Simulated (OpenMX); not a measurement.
System: Nb (space group Im-3m).

How it was computed, with OpenMX 3.8.5: DFT in numerical atomic orbitals with pseudopotentials, no spin polarisation; energies at scaled volumes of the given cell, shape and fractions fixed, counted from the fit's minimum, third-order Birch-Murnaghan fit. All runs: no spin polarisation.

- k mesh: 11×11×11
- occupations: Fermi–Dirac
- smearing width: 0.05 eV

Settings that differ: PBE: potentials OpenMX-2013-PBE-set; LDA: potentials OpenMX-2013-LDA-set.

What does the calculation give for the energy against volume, with one curve for each functional? The cases: PBE; LDA.

The fitted equilibrium volumes, smallest first, are LDA 17.509, PBE 18.452 Å³/atom. The fitted bulk moduli, smallest first, are PBE 182.3, LDA 203.5 GPa.

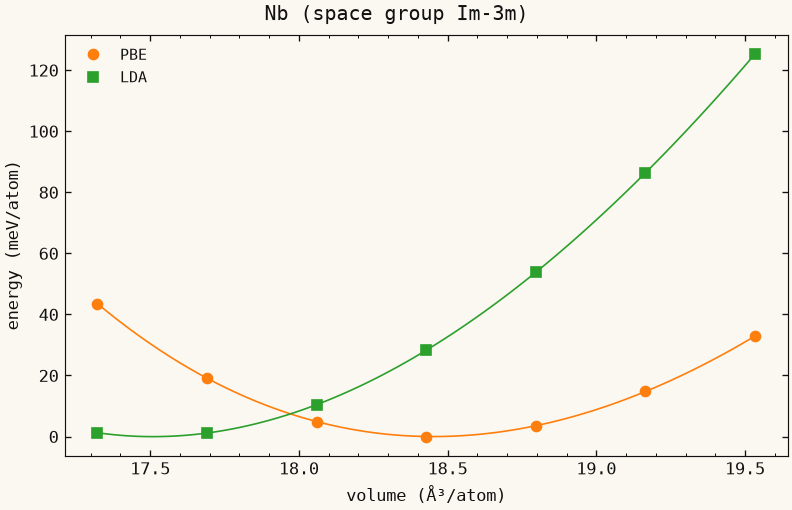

Time and hardware: 14 of the runs behind this (OpenMX) took 32 to 70 s of wall time each (median 47 s), on one thread of Arm Neoverse N1 or Arm Neoverse V1. The hosts were shared with other jobs.
